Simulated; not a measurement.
**Two runs on CoO**

System: CoO (Fm-3m, 2 atoms in the cell).
Method of run A: Kohn-Sham DFT of a periodic cell, LDA, built-in PAW, spin-polarised.

The structure derives from an entry of the Crystallography Open Database. Text and figures count atoms from 1; the logs count them from 0 in places.

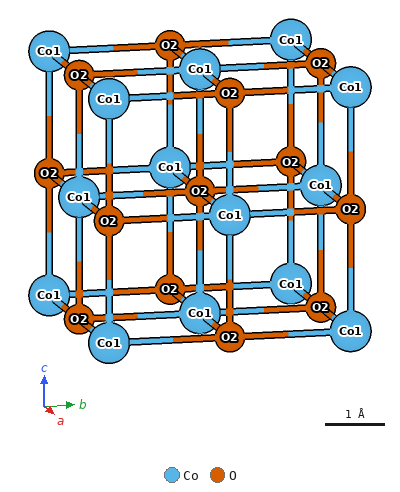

Figure 1. The structure (ball-and-stick view of the cell 4 times as large as that of the calculation, set on its symmetry axes, seen slightly off an axis; atoms are numbered from 1 in the order of the input). Near neighbours in the crystal (not all of them lie inside the picture): Co has 6 O at 2.13 Å; O has 6 Co at 2.13 Å.

## Input, run A
```yaml
crystal:
  lattice:
    - [0.0, 2.1315, 2.1315]
    - [2.1315, 0.0, 2.1315]
    - [2.1315, 2.1315, 0.0]
  atoms:
    - { symbol: Co, position: [0.0, 0.0, 0.0], spin: 2.0 }
    - { symbol: O, position: [0.5, 0.5, 0.5] }
hamiltonian:
  xc: lda
  pseudopotentials: { kind: paw }
magnetization:
  spin_polarized: true
kpoints:
  mp_grid: { grid: [11, 11, 11] }
scf:
  occupations: { method: fermi_dirac, width: 0.05 }
output:
  forces: true
  stress: true
  eigenvalues: true
```

Command:
```bash
dft run input.yaml --threads 2 --pin off --max-ram 5632MiB --backend cpu --events-out ev --progress --plain --runs-dir out
```

Hardware: 2 threads of Arm Neoverse V2, 24 GiB of memory available, shared host.

## Output, shortened to warnings, some set-up lines, iterations and results (run A)
```
Basis set: ecut = 420 eV, 339 PW (Γ)
Symmetry: 48 space group operations
k-points: 56 of 1331
Initial density: superposition of atomic densities (chi_scale 0.1, normalization cell, long waves kept (reshape's long-wave potential 0.00 eV rms))
[...]
SCF iter   1: F=—  HF=-5615.346437 eV  |F-HF|=—  |Δ(HF+E_count)|=         —  Δρ=1.18e-1 (↑9.90e-2 ↓1.18e-1)  dr2=6.94e0  dr2_m=6.14e-2  M=1.895 μB ∫|m|=1.895 μB  β_m=0.30  …
SCF iter   2: F=—  HF=-5616.002221 eV  |F-HF|=—  |Δ(HF+E_count)|=   6.56e-1  Δρ=6.56e-2 (↑6.56e-2 ↓5.23e-2)  dr2=6.36e-1  dr2_m=4.38e-1  M=2.389 μB ∫|m|=2.389 μB  β_m=0.35  …
SCF iter   3: F=—  HF=-5616.303963 eV  |F-HF|=—  |Δ(HF+E_count)|=   3.02e-1  Δρ=7.72e-2 (↑6.30e-2 ↓7.72e-2)  dr2=7.89e-2  dr2_m=8.21e-1  M=2.806 μB ∫|m|=2.808 μB  β_m=0.38  …
SCF iter   4: F=—  HF=-5616.127407 eV  |F-HF|=—  |Δ(HF+E_count)|=         —  Δρ=3.03e-2 (↑1.33e-2 ↓3.03e-2)  dr2=9.37e-2  dr2_m=2.57e-2  M=2.617 μB ∫|m|=2.622 μB  β_m=0.67  …
SCF iter   5: F=—  HF=-5616.217395 eV  |F-HF|=—  |Δ(HF+E_count)|=   9.00e-2  Δρ=3.51e-2 (↑3.51e-2 ↓1.61e-2)  dr2=8.54e-2  dr2_m=1.03e-1  M=2.823 μB ∫|m|=2.830 μB  β_m=0.66  …
SCF iter   6: F=—  HF=-5616.268087 eV  |F-HF|=—  |Δ(HF+E_count)|=   5.07e-2  Δρ=2.02e-2 (↑1.47e-2 ↓2.02e-2)  dr2=2.44e-2  dr2_m=4.93e-2  M=2.862 μB ∫|m|=2.871 μB  β_m=0.80  …
SCF iter   7: F=—  HF=-5616.321556 eV  |F-HF|=—  |Δ(HF+E_count)|=   5.35e-2  Δρ=1.82e-2 (↑1.60e-2 ↓1.82e-2)  dr2=1.29e-1  dr2_m=9.90e-4  M=2.821 μB ∫|m|=2.830 μB  β_m=0.63  …
SCF iter   8: F=—  HF=-5616.287641 eV  |F-HF|=—  |Δ(HF+E_count)|=   3.39e-2  Δρ=4.04e-3 (↑3.62e-3 ↓4.04e-3)  dr2=2.60e-3  dr2_m=1.96e-3  M=2.890 μB ∫|m|=2.900 μB  β_m=0.62  …
SCF iter   9: F=—  HF=-5616.287256 eV  |F-HF|=—  |Δ(HF+E_count)|=   3.85e-4  Δρ=7.66e-4 (↑7.66e-4 ↓2.76e-4)  dr2=2.02e-5  dr2_m=4.42e-5  M=2.884 μB ∫|m|=2.895 μB  β_m=0.81  …
SCF iter  10: F=—  HF=-5616.287293 eV  |F-HF|=—  |Δ(HF+E_count)|=   3.69e-5  Δρ=2.90e-4 (↑2.30e-4 ↓2.90e-4)  dr2=2.27e-6  dr2_m=1.15e-5  M=2.884 μB ∫|m|=2.895 μB  β_m=0.76  …
SCF iter  11: F=—  HF=-5616.287296 eV  |F-HF|=—  |Δ(HF+E_count)|=   2.92e-6  Δρ=9.19e-5 (↑6.93e-5 ↓9.19e-5)  dr2=4.13e-7  dr2_m=1.07e-6  M=2.884 μB ∫|m|=2.895 μB  β_m=0.88  …
SCF iter  12: F=—  HF=-5616.287296 eV  |F-HF|=—  |Δ(HF+E_count)|=   2.68e-7  Δρ=1.28e-5 (↑1.13e-5 ↓1.28e-5)  dr2=3.60e-9  dr2_m=2.49e-8  M=2.884 μB ∫|m|=2.895 μB  β_m=0.85  …
SCF iter  13: F=-5616.287296 eV  HF=-5616.287296 eV  |F-HF|=2.39e-9  |Δ(HF+E_count)|=   1.73e-9  Δρ=4.77e-6 (↑2.43e-6 ↓4.77e-6)  dr2=2.85e-9  dr2_m=1.82e-9  M=2.884 μB …
SCF 1 converged in 13 iterations: F = -5616.287296 eV  dr2 = 2.85e-9
SCF converged after 13 iterations
Magnetization: 2.8839 μB (12.9420 up, 10.0580 down)
Absolute magnetization: 2.8947 μB (∫|ρ↑−ρ↓|, with the PAW one-centre terms)
Spin contamination: 0.0078 ħ² per cell (⟨S²⟩ above its minimum at these occupations)
Per-site moments (μB) at R_I (Å): [(2.425279845928262, 0.87924375), (0.3403758725461583, 0.87924375)]
Free energy (F): -5616.287296 eV
Harris-Foulkes:  -5616.287296 eV  (|F-HF|=2.39e-9)
Internal energy: -5616.254174 eV  (E = F + TS)
E sigma→0 (E₀):  -5616.270735 eV
Entropy (-TS):   -0.033122 eV (-16.561 meV/atom)
Fermi energy:    13.510107 eV
--- Per-component energies (eV) ---
  E_band       = -310.721114
  E_kinetic    = 616.010520
  E_local      = -3439.970675  (includes V_loc(G=0)·N_el)
  E_nonlocal   = 519.980314
  E_hartree    = 1406.824907
  E_xc         = -225.514063
  E_vxc        = -291.826641  (∫ρ·V_xc dr)
  E_paw        = -1602.037781  (= ΣΔE_a)
  E_vpaw       = -528.568897  (= ΣTr[D̂ρ^β])
  E_aug_tail   = 0.002497  (compensation charges beyond the density's cutoff)
  E_ewald      = -2892.065066
  E_core_change = 0.515172  (= ΣΔE_core)
  E_smearing   = -0.033122  (= −TS)
  E_closure    = 0.000000  (closes the sum)
  Σ components = -5616.287296   (vs F -5616.287296, Δ=0.00e0)
--- Forces (eV/Å), atoms counted from 1 ---
  atom   1  Co    -0.00000000     0.00000000    -0.00000000
  atom   2  O      0.00000000     0.00000000     0.00000000
  max |Σ_I F_I| component: 1.60e-29 eV/Å
--- Stress (GPa, compression-positive) ---
      -19.204317      -0.000000      -0.000000
       -0.000000     -19.204317       0.000000
       -0.000000       0.000000     -19.204317
  P = ⅓ Tr σ = -19.2043 GPa (-192.043 kbar)
```

The input of run B differs as follows (lines with − go, lines with + come):
```diff
-    - [0.0, 2.1315, 2.1315]
-    - [2.1315, 0.0, 2.1315]
-    - [2.1315, 2.1315, 0.0]
+    - [0.0, 2.1026924146, 2.1026924146]
+    - [2.1026924146, 0.0, 2.1026924146]
+    - [2.1026924146, 2.1026924146, 0.0]
```

How does run B compare with run A?

With the same functional and potentials, run B lies 39.9 meV per atom lower. The net moment of the cell goes from 2.88 to 2.76 μB. The pressure goes from −19.20 to −13.73 GPa. The volume per atom goes from 9.68 to 9.30 Å³. The cell is scaled evenly with the atoms at fixed fractional positions, so −ΔP/Δ ln V estimates the bulk modulus midway between the two volumes: about 130 GPa. The number of SCF iterations is the same.

## Output, shortened to warnings, some set-up lines, iterations and results (run B)
```
Basis set: ecut = 420 eV, 339 PW (Γ)
Symmetry: 48 space group operations
k-points: 56 of 1331
Initial density: superposition of atomic densities (chi_scale 0.1, normalization cell, long waves kept (reshape's long-wave potential 0.00 eV rms))
[...]
SCF iter   1: F=—  HF=-5615.263313 eV  |F-HF|=—  |Δ(HF+E_count)|=         —  Δρ=1.18e-1 (↑9.29e-2 ↓1.18e-1)  dr2=6.19e0  dr2_m=6.48e-2  M=1.847 μB ∫|m|=1.847 μB  β_m=0.30  …
SCF iter   2: F=—  HF=-5616.008477 eV  |F-HF|=—  |Δ(HF+E_count)|=   7.45e-1  Δρ=6.20e-2 (↑6.20e-2 ↓4.89e-2)  dr2=6.77e-1  dr2_m=3.33e-1  M=2.298 μB ∫|m|=2.299 μB  β_m=0.35  …
SCF iter   3: F=—  HF=-5616.344901 eV  |F-HF|=—  |Δ(HF+E_count)|=   3.36e-1  Δρ=6.65e-2 (↑5.39e-2 ↓6.65e-2)  dr2=6.71e-2  dr2_m=5.70e-1  M=2.644 μB ∫|m|=2.645 μB  β_m=0.39  …
SCF iter   4: F=—  HF=-5616.241821 eV  |F-HF|=—  |Δ(HF+E_count)|=         —  Δρ=2.62e-2 (↑2.62e-2 ↓2.52e-2)  dr2=1.75e-1  dr2_m=3.56e-2  M=2.338 μB ∫|m|=2.342 μB  β_m=0.68  …
SCF iter   5: F=—  HF=-5616.280958 eV  |F-HF|=—  |Δ(HF+E_count)|=   3.91e-2  Δρ=3.99e-2 (↑3.99e-2 ↓3.54e-2)  dr2=1.59e-1  dr2_m=1.93e-1  M=2.727 μB ∫|m|=2.733 μB  β_m=0.53  …
SCF iter   6: F=—  HF=-5616.331127 eV  |F-HF|=—  |Δ(HF+E_count)|=   5.02e-2  Δρ=2.88e-2 (↑2.88e-2 ↓2.31e-2)  dr2=5.29e-2  dr2_m=1.02e-1  M=2.708 μB ∫|m|=2.715 μB  β_m=0.66  …
SCF iter   7: F=—  HF=-5616.362245 eV  |F-HF|=—  |Δ(HF+E_count)|=   3.11e-2  Δρ=3.02e-2 (↑1.76e-2 ↓3.02e-2)  dr2=9.43e-2  dr2_m=7.34e-2  M=2.776 μB ∫|m|=2.783 μB  β_m=0.62  …
SCF iter   8: F=—  HF=-5616.368801 eV  |F-HF|=—  |Δ(HF+E_count)|=   6.56e-3  Δρ=1.05e-2 (↑1.05e-2 ↓6.52e-3)  dr2=5.15e-3  dr2_m=1.12e-2  M=2.753 μB ∫|m|=2.762 μB  β_m=0.64  …
SCF iter   9: F=—  HF=-5616.366597 eV  |F-HF|=—  |Δ(HF+E_count)|=   2.20e-3  Δρ=1.47e-3 (↑8.25e-4 ↓1.47e-3)  dr2=4.84e-4  dr2_m=4.88e-5  M=2.764 μB ∫|m|=2.773 μB  β_m=0.82  …
SCF iter  10: F=—  HF=-5616.367185 eV  |F-HF|=—  |Δ(HF+E_count)|=   5.88e-4  Δρ=8.92e-5 (↑5.96e-5 ↓8.92e-5)  dr2=1.67e-6  dr2_m=1.86e-7  M=2.763 μB ∫|m|=2.773 μB  β_m=0.85  …
SCF iter  11: F=—  HF=-5616.367188 eV  |F-HF|=—  |Δ(HF+E_count)|=   2.78e-6  Δρ=4.37e-5 (↑2.87e-5 ↓4.37e-5)  dr2=3.10e-8  dr2_m=2.09e-7  M=2.763 μB ∫|m|=2.772 μB  β_m=0.92  …
SCF iter  12: F=—  HF=-5616.367188 eV  |F-HF|=—  |Δ(HF+E_count)|=   1.10e-7  Δρ=1.88e-5 (↑1.88e-5 ↓1.79e-5)  dr2=1.27e-9  dr2_m=5.61e-8  M=2.763 μB ∫|m|=2.772 μB  β_m=0.81  …
SCF iter  13: F=-5616.367188 eV  HF=-5616.367188 eV  |F-HF|=2.35e-10  |Δ(HF+E_count)|=   3.88e-9  Δρ=4.17e-6 (↑3.64e-6 ↓4.17e-6)  dr2=7.59e-11  dr2_m=2.52e-9  M=2.763 μB …
SCF 1 converged in 13 iterations: F = -5616.367188 eV  dr2 = 7.59e-11
SCF converged after 13 iterations
Magnetization: 2.7627 μB (12.8813 up, 10.1187 down)
Absolute magnetization: 2.7723 μB (∫|ρ↑−ρ↓|, with the PAW one-centre terms)
Spin contamination: 0.0085 ħ² per cell (⟨S²⟩ above its minimum at these occupations)
Per-site moments (μB) at R_I (Å): [(2.328965398379958, 0.8673606210224999), (0.31297949318007245, 0.8673606210224999)]
Free energy (F): -5616.367188 eV
Harris-Foulkes:  -5616.367188 eV  (|F-HF|=2.35e-10)
Internal energy: -5616.334058 eV  (E = F + TS)
E sigma→0 (E₀):  -5616.350623 eV
Entropy (-TS):   -0.033130 eV (-16.565 meV/atom)
Fermi energy:    14.330398 eV
--- Per-component energies (eV) ---
  E_band       = -293.933518
  E_kinetic    = 617.817133
  E_local      = -3379.283519  (includes V_loc(G=0)·N_el)
  E_nonlocal   = 520.256695
  E_hartree    = 1384.523254
  E_xc         = -226.116836
  E_vxc        = -292.618491  (∫ρ·V_xc dr)
  E_paw        = -1602.361006  (= ΣΔE_a)
  E_vpaw       = -529.154027  (= ΣTr[D̂ρ^β])
  E_aug_tail   = 0.002368  (compensation charges beyond the density's cutoff)
  E_ewald      = -2931.687319
  E_core_change = 0.515172  (= ΣΔE_core)
  E_smearing   = -0.033130  (= −TS)
  E_closure    = 0.000000  (closes the sum)
  Σ components = -5616.367188   (vs F -5616.367188, Δ=0.00e0)
--- Forces (eV/Å), atoms counted from 1 ---
  atom   1  Co    -0.00000000     0.00000000    -0.00000000
  atom   2  O      0.00000000    -0.00000000     0.00000000
  max |Σ_I F_I| component: 1.51e-29 eV/Å
--- Stress (GPa, compression-positive) ---
      -13.734399      -0.000000       0.000000
       -0.000000     -13.734399       0.000000
       -0.000000      -0.000000     -13.734399
  P = ⅓ Tr σ = -13.7344 GPa (-137.344 kbar)
```

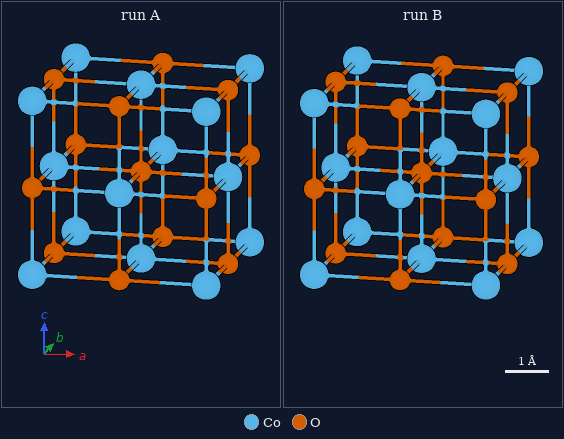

Figure 2. The two input geometries at one scale (ball-and-stick view of the cell 4 times as large as that of the calculation, set on its symmetry axes, seen slightly off an axis). The atoms keep their places relative to the cell (all moves are under 0.005 Å). The drawn cell changes as follows: a = b = c 4.263 → 4.205 Å (−1.4 %); the volume changes by −4.0 %. Among the contacts that change: Co–O 2.131 → 2.103 Å.

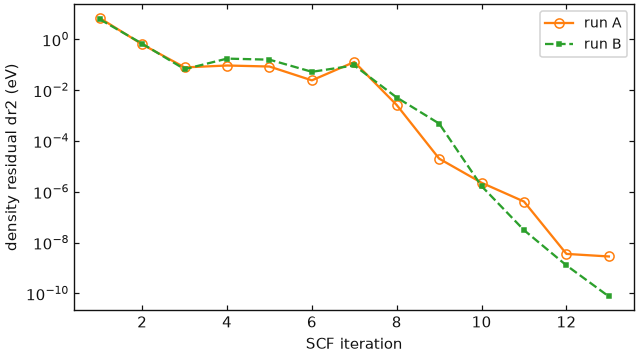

Figure 3. Convergence of the two runs: density residual dr2 against the SCF iteration. Run A takes 13 iterations in all, and run B takes 13.

## The two runs side by side

| quantity | run A | run B |
| --- | --- | --- |
| outcome | converged | converged |
| free energy per atom (eV) | −2808.1436 | −2808.1836 |
| energy per atom, smearing taken to zero (eV) | −2808.1354 | −2808.1753 |
| gap on the mesh (eV) | 0.00 | 0.00 |
| net moment of the cell (μB) | 2.88 | 2.76 |
| absolute moment of the cell (μB) | 2.89 | 2.77 |
| pressure (GPa) | −19.20 | −13.73 |
| volume per atom (Å³) | 9.68 | 9.30 |
| largest force (eV/Å) | 0.000 | 0.000 |
| SCF iterations | 13 | 13 |
| irreducible k-points | 56 | 56 |
| plane waves at Γ | 339 | 339 |
| wall time (shared host) | 1.9 s | 1.9 s |

For run A: The cell is under a tension of 19.2 GPa at this level, so it is not at its volume of zero pressure. For run B: The cell is under a tension of 13.7 GPa at this level, so it is not at its volume of zero pressure.
